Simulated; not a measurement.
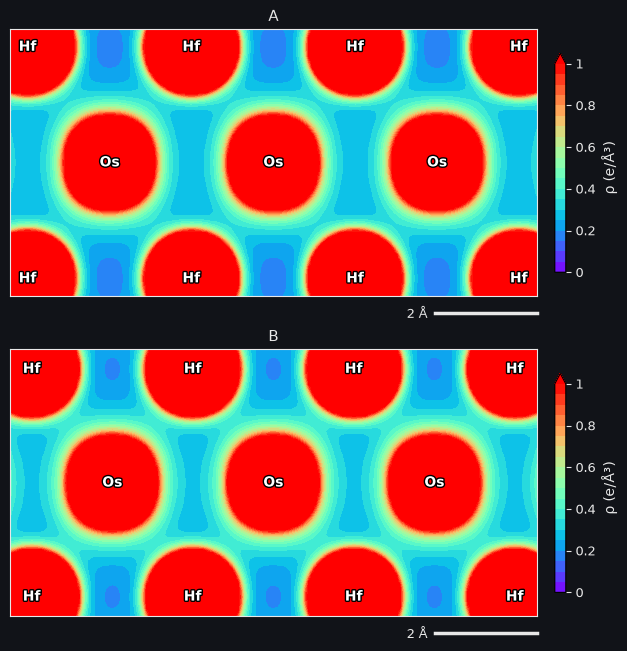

HfOs. The valence pseudo-density of two cells that differ in size, on the (101̄) plane of each (indices in the axes of the calculation cell), at one length scale and on one colour scale: A has 16.8 Å³ an atom and B 16.0.

Space group Pm-3m; computed without spin polarisation.

Level of theory: DFT PBEsol, scalar-relativistic, plane waves, PAW.

In a PAW calculation such maps are meaningful between the atoms, not at the nuclei.

The larger cell:

```
Hf Os
1.0
     3.22884    0.00000    0.00000
     0.00000    3.22884    0.00000
     0.00000    0.00000    3.22884
Hf Os
1 1
Cartesian
  0.0000 0.0000 0.0000
  1.6144 1.6144 1.6144
```

The smaller cell: a = 3.176 Å, b = 3.176 Å, c = 3.176 Å, α = 90.00°, β = 90.00°, γ = 90.00°.

What does the compression do to the bonding and the properties?

Answer. From the larger cell to the smaller, Hf–Os goes from 2.80 to 2.75 Å, and the density at its midpoint from 0.36 to 0.38 e/Å³; the pressure goes from −1.0 to 12 GPa.

Of two timed runs behind this (inputs of 2 atoms), the shorter took 20 s of wall time and the longer 24 s, on one thread of Arm Neoverse V2. The hosts were shared with other jobs. The program was a development build.
